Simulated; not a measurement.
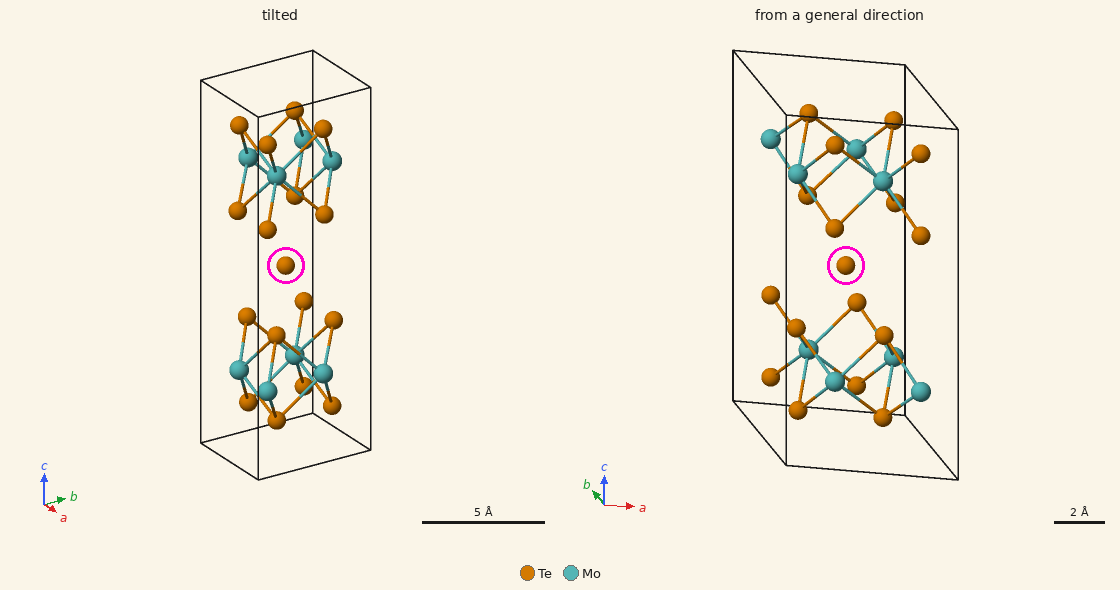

The figure gives a ball-and-stick picture of the atoms, viewed slightly off an axis and from a general direction. Thin lines show the supercell, with boundary atoms drawn in all their periodic places. The host is Te$_{2}$Mo, in a cell of 24 sites, and the cell carries a charge of -2. A ring marks the defect's site.

Describe the defect.

An interstitial tellurium atom. It has no bonds drawn to it.

The atoms were relaxed in the host's cell with the program, DFT PBE, scalar-relativistic, plane waves, PAW.

Run time: the PBE relaxation behind this (25 atoms in its input) took 1.8 min on 4 threads of virtual AMD Turin (Zen 5), with a peak memory of 3.4 GiB. The machine was shared, and the program was a development build.
